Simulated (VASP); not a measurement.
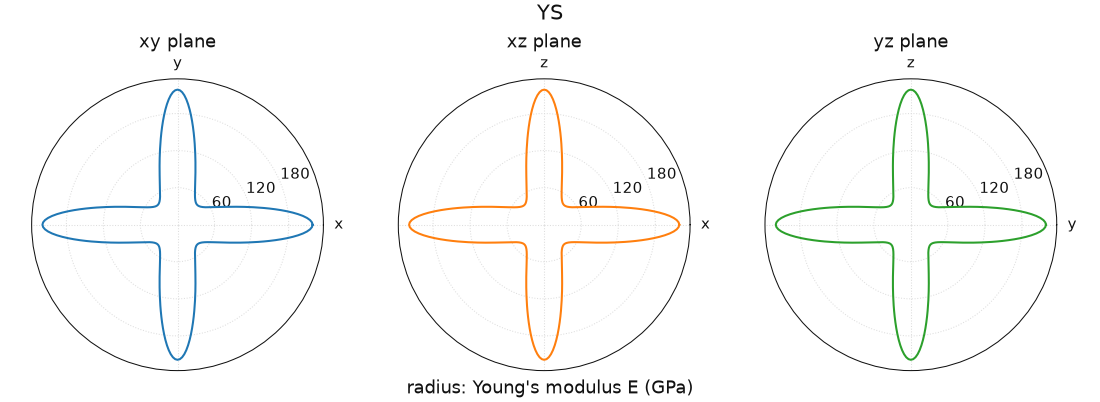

Plotted: Young's modulus as a function of direction in the xy, xz and yz planes for YS, space group Fm-3m (No. 225).

The given structure:
```
CELL_PARAMETERS angstrom
0.00000 2.72970 2.72970
2.72970 0.00000 2.72970
2.72970 2.72970 0.00000
ATOMIC_POSITIONS crystal
Y 0.50000 0.50000 0.50000
S 0.00000 0.00000 0.00000
```

How it was computed, with VASP 6.6.1: plane-wave DFT, no spin polarisation; elastic constants in Voigt order on the axes of the given cell. Level: PBEsol.

k mesh 10×10×10; occupations Gaussian; smearing width 0.02 eV; potentials VASP PAW PBE potentials, recommended; wave cutoff 700 eV.

### How anisotropic is Young's modulus?

Over all directions E runs from 36 to 219 GPa, a ratio of 6.1, a strong anisotropy.

### What is E along the Cartesian axes and along their diagonal?

E is 219 GPa along x, y and z alike, and 36 GPa along the body diagonal x + y + z.

The computed values:

Stiffness matrix C (GPa), Voigt order:
```json
{"": "xx", "xx": "230.4", "yy": "39.7", "zz": "39.7", "yz": "0.0", "xz": "0.0", "xy": "0.0"}
{"": "yy", "xx": "39.7", "yy": "230.4", "zz": "39.7", "yz": "0.0", "xz": "0.0", "xy": "0.0"}
{"": "zz", "xx": "39.7", "yy": "39.7", "zz": "230.4", "yz": "0.0", "xz": "0.0", "xy": "0.0"}
{"": "yz", "xx": "0.0", "yy": "0.0", "zz": "0.0", "yz": "12.4", "xz": "0.0", "xy": "0.0"}
{"": "xz", "xx": "0.0", "yy": "0.0", "zz": "0.0", "yz": "0.0", "xz": "12.4", "xy": "0.0"}
{"": "xy", "xx": "0.0", "yy": "0.0", "zz": "0.0", "yz": "0.0", "xz": "0.0", "xy": "12.4"}
```

Run time: the PBEsol single point behind this (2 atoms in its input) took 54 min of wall time on one MPI rank of Intel Xeon Platinum 8259CL (Skylake/Cascade Lake). Command: `mpirun -np 1 vasp_std > vasp.out`. The host was shared with other jobs, which can slow a run.
